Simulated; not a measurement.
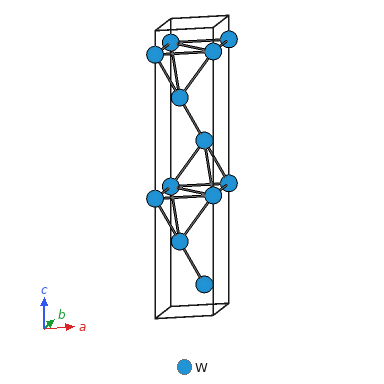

System: W, space group Fm-3m (No. 225). The picture shows the cell.

Structure:
```
CELL_PARAMETERS angstrom
2.00858 -2.00858 0.00000
2.00858 0.00000 -2.00858
8.03431 8.03431 8.03431
ATOMIC_POSITIONS crystal
W 0.66667 0.66667 0.08332
W 0.00000 0.00000 0.91665
W 0.33333 0.33333 0.24998
W 0.66667 0.66667 0.58332
W 0.00000 0.00000 0.41665
W 0.33333 0.33333 0.74998
```

How it was computed, with an electronic-structure code: rigid opening of a crystal across a plane by lengthening cell vector c along the normal, one cut a cell, unrelaxed, by plane-wave density functional theory with PAW datasets, free energies less that of the undisturbed cell; scalar-relativistic. Level: r2SCAN, no spin polarisation.

wave cutoff 500 eV; k mesh 24×24×5; occupations Gaussian; smearing width 0.15 eV; k shift (0, 0, 0) (mesh steps); start relaxed; height of the cut 0 (fraction of cell vector c).

What does the calculation give for the separation energy and traction against opening? The opening takes the values −0.30, 0.00, 0.25, 0.50, 1.00, 2.00, 3.00, 6.00 Å.

The energy rises on both sides of the starting structure, which is therefore the lowest of these points. The separation energy is 553.7 mJ/m² at opening −0.30 Å and 5803.8 mJ/m² at 6.00 Å; the lowest computed point is at opening 0.00 Å (0.0 mJ/m²). The traction goes from −43.75 GPa at opening −0.30 Å to 0.03 GPa at 6.00 Å, not monotonically, with a high of 41.32 GPa at 0.50 Å. The greatest sampled traction is 41.3 GPa. The opening at greatest traction is 0.5 Å.

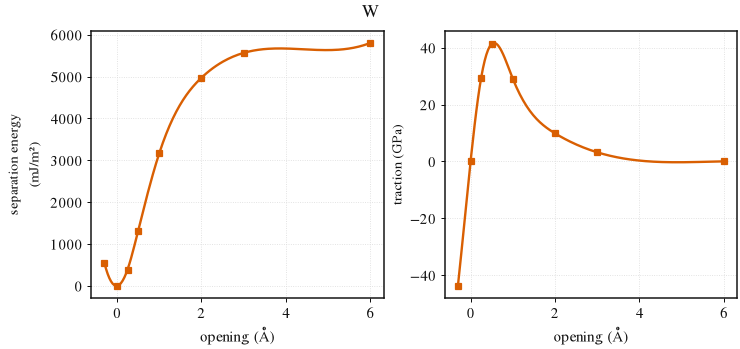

Cost: 8 of the runs behind this (r2SCAN single point; inputs of 6 atoms) needed 83 s to 2.1 min of wall time each (median 92 s), on 2 threads of Arm Neoverse V1. Launch command: `dft run input.yaml --threads 2 --pin off --max-ram 5120MiB --backend cpu --events-out ev --progress --plain --runs-dir out`. The hosts were shared with other jobs. The program was a development build.
